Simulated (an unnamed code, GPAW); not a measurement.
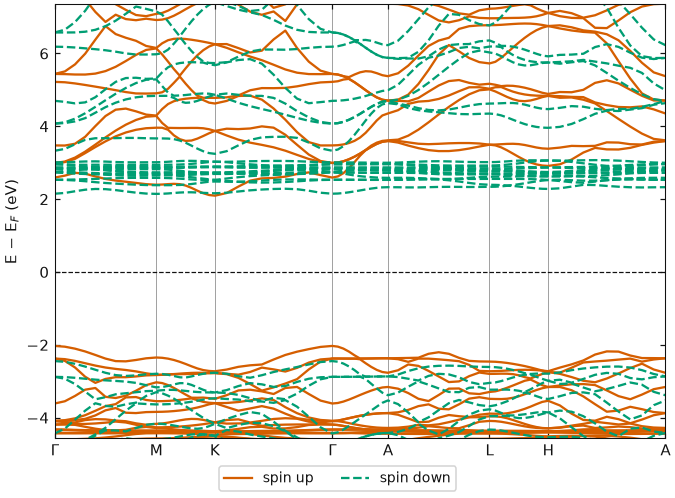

Band structure. Energies are counted from the Fermi level. The path runs straight from each named point to the next.

> Which of these calculations gave it?
A. fluorite-type CdF2, space group Fm-3m, 3 atoms in the primitive cell (cubic a = 5.388 Å); r2SCAN
B. Gd2O3, space group P-3m1, 5 atoms in the cell (a = 3.729 Å, c = 5.894 Å (hexagonal axes)); r2SCAN
C. rocksalt AgCl, space group Fm-3m, 2 atoms in the primitive cell (cubic a = 5.470 Å); PBEsol+U

B. The material is gapped. The gap along this path is 4.13 eV and indirect, from the valence-band top at Γ to the conduction-band bottom at K; the smallest direct gap within one spin is 4.60 eV, at Γ. The top filled level has spin up and the bottom empty one spin up. A hexagonal (primitive) lattice: the path Γ–M–K–Γ–A–L–H–A runs through the special points of its Brillouin zone.

Computed with the unnamed code: r2SCAN, all-electron LAPW, collinear spin, ferromagnetic start, no spin-orbit coupling, 8×8×5 k mesh, Fermi-Dirac smearing of 0.05 eV.

The run ends ferromagnetic, with 14.00 μB a cell. An open f shell can end in a state above the lowest. Spin-orbit coupling is left out, which matters for Gd. Semilocal functionals put the empty 4f levels of Gd too low. LDA, GGA and most meta-GGA functionals understate gaps. The cell comes from a database of computed structures, and whether it is the stable form of this composition wasn't checked.

Wall-clock times: r2SCAN band structure in the unnamed code (5 atoms), 73 s on 4 threads of Intel Xeon at 2.7 GHz. The hosts were shared, and the unnamed code was a development build.
